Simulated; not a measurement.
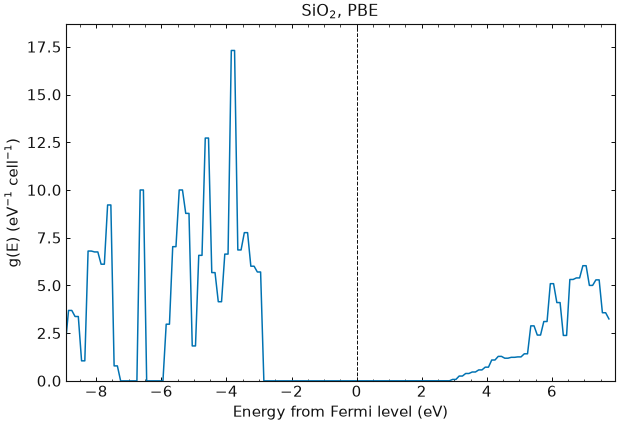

Density of states. Energies are counted from the Fermi level.

System: SiO₂, space group R32, 9 atoms in the primitive cell; a = 7.951 Å, c = 7.850 Å (hexagonal axes).

PBE, all-electron LAPW, no spin polarisation, no spin-orbit coupling, 5×5×5 k mesh in the self-consistent step.

Question: Is there a gap at the Fermi level, and how wide?

Answer: There is a gap; over the k points computed it is 5.71 eV.

Question: Where is the tallest peak of the filled states in the window?

Answer: Within the window shown, the tallest peak of the filled states lies 0.9 eV under the valence-band top, at about 17 states per eV and cell.

The density of states comes from the program's own step for it, whose mesh and broadening can differ from those of the self-consistent step. An odd mesh through Γ misses points on the zone boundary, where band edges often lie. LDA, GGA and most meta-GGA functionals understate gaps. The cell is at 4 GPa in this functional. The usual form of SiO2 is α-quartz.

Cost: the run behind this (9 atoms in its input) took 66 s of wall time on 8 threads of AMD EPYC (Zen 3). Launch command: `dft run input.yaml --threads 8 --pin off --max-ram 24576MiB --backend cpu --events-out ev --progress --plain --runs-dir out`. The host was shared, and the program was a development build.
